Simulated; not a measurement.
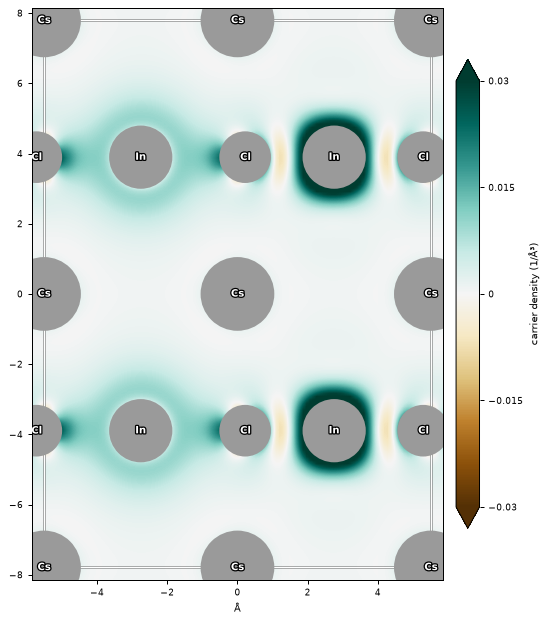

The picture shows: CsInCl3. Where the extra electron sits when 1 electron is added to the 10-atom cell of the calculation (uniform compensating background, atoms fixed); the change of density for each carrier, counted positive where the carrier is: a map on the (011) plane of the conventional cell, with grey discs over the atomic cores. Cores are masked to 1.0 Å (Cs), 0.9 Å (In) and 0.7 Å (Cl).

Space group Fm-3m; the calculation finds a residual pressure of about −2 GPa at this fixed cell. The cell comes from a database of computed structures, not from a measurement.

Level of theory: DFT LDA, scalar-relativistic, plane waves, PAW.

Core electrons are frozen (PAW), so the fields are smoothed inside the atomic spheres.

```xyz
40
Lattice="11.0203 0.0000 0.0000 0.0000 11.0203 0.0000 0.0000 0.0000 11.0203" Properties=species:S:1:pos:R:3 pbc="T T T"
Cs    8.2652    2.7551    2.7551
Cs    2.7551    8.2652    2.7551
Cs    2.7551    2.7551    8.2652
Cs    8.2652    8.2652    8.2652
Cs    2.7551    2.7551    2.7551
Cs    8.2652    8.2652    2.7551
Cs    8.2652    2.7551    8.2652
Cs    2.7551    8.2652    8.2652
In    5.5102    0.0000    0.0000
In    0.0000    5.5102    0.0000
In    0.0000    0.0000    5.5102
In    5.5102    5.5102    5.5102
In    0.0000    0.0000    0.0000
In    5.5102    5.5102    0.0000
In    5.5102    0.0000    5.5102
In    0.0000    5.5102    5.5102
Cl    2.5360    0.0000    0.0000
Cl    8.0461    5.5102    0.0000
Cl    8.0461    0.0000    5.5102
Cl    2.5360    5.5102    5.5102
Cl    0.0000    0.0000    2.5360
Cl    5.5102    5.5102    2.5360
Cl    5.5102    0.0000    8.0461
Cl    0.0000    5.5102    8.0461
Cl    8.4843    0.0000    0.0000
Cl    2.9742    5.5102    0.0000
Cl    2.9742    0.0000    5.5102
Cl    8.4843    5.5102    5.5102
Cl    0.0000    2.5360    0.0000
Cl    5.5102    8.0461    0.0000
Cl    5.5102    2.5360    5.5102
Cl    0.0000    8.0461    5.5102
Cl    5.5102    2.9742    0.0000
Cl    0.0000    8.4843    0.0000
Cl    0.0000    2.9742    5.5102
Cl    5.5102    8.4843    5.5102
Cl    5.5102    0.0000    2.9742
Cl    0.0000    5.5102    2.9742
Cl    0.0000    0.0000    8.4843
Cl    5.5102    5.5102    8.4843
```

Where does the doped charge go?

Answer. Summed over atomic cells sized by the Bader volumes, the added electron divides as Cl about 60 %, In about 30 % and Cs about 10 %; the most favoured element is In, which fills 10 % of the volume.
- Over the whole cell, outside the cores, it is densest at the edge of the masked core of In.
- The counter-flow of charge adds up to under 0.1 e for each carrier.
- These are shares of the net change, screening included; the states that take the carrier can be more concentrated.
- This is very heavy doping, far beyond the dilute limit.

Of two timed runs behind this (inputs of 10 atoms), the shorter took 52 s of wall time and the longer 53 s, on 2 threads of Arm Neoverse N1. Launch command: `dft run input.yaml --threads 2 --pin off --max-ram 4096MiB --backend cpu --events-out ev --progress --plain --runs-dir out`. The hosts were shared with other jobs. The program was a development build.
